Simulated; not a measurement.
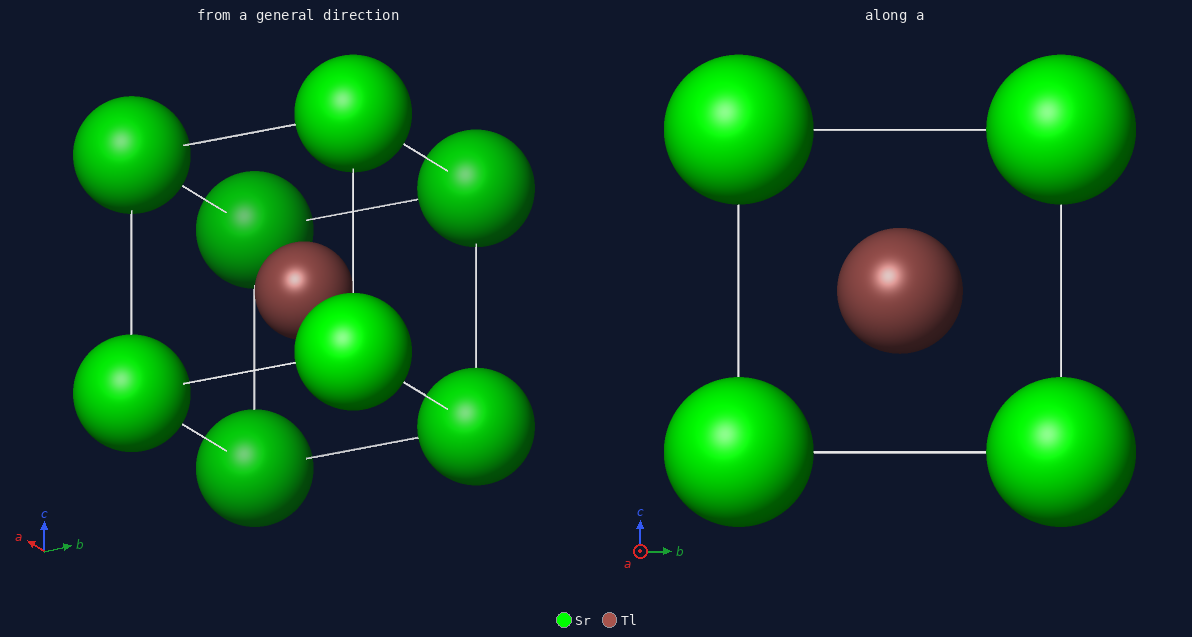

Drawn in the spheres-only manner and seen from a general direction and along the a axis. Thin lines show the conventional unit cell, with boundary atoms drawn in all their periodic places.

The box has a = 4.02 Å, b = 4.02 Å, c = 4.02 Å, α = 90.00°, β = 90.00°, γ = 90.00°.

Determine the stoichiometry.

Answer. SrTl. The cell holds 1 Sr, 1 Tl, counting shared atoms by their share.

State the space group and its number.

Answer. Pm-3m (No. 221), with Sr on 1a and Tl on 1b.

Give the prototype.

Answer. Caesium chloride (CsCl, B2) type.

Starting structure: a structure as deposited in the Crystallography Open Database. Earlier steps of the study, as a rule a relaxation of our own, may have changed the cell and positions, so they can lie some per cent off the listed ones. The program was used for an electronic-structure calculation on it.

Run time: a run of the PBEsol single point behind this (2 atoms in its input) took 6.7 s (wall time) on one thread of Arm Neoverse V1, with a peak memory of 0.37 GiB. The host was shared with other jobs. The program was a development build.
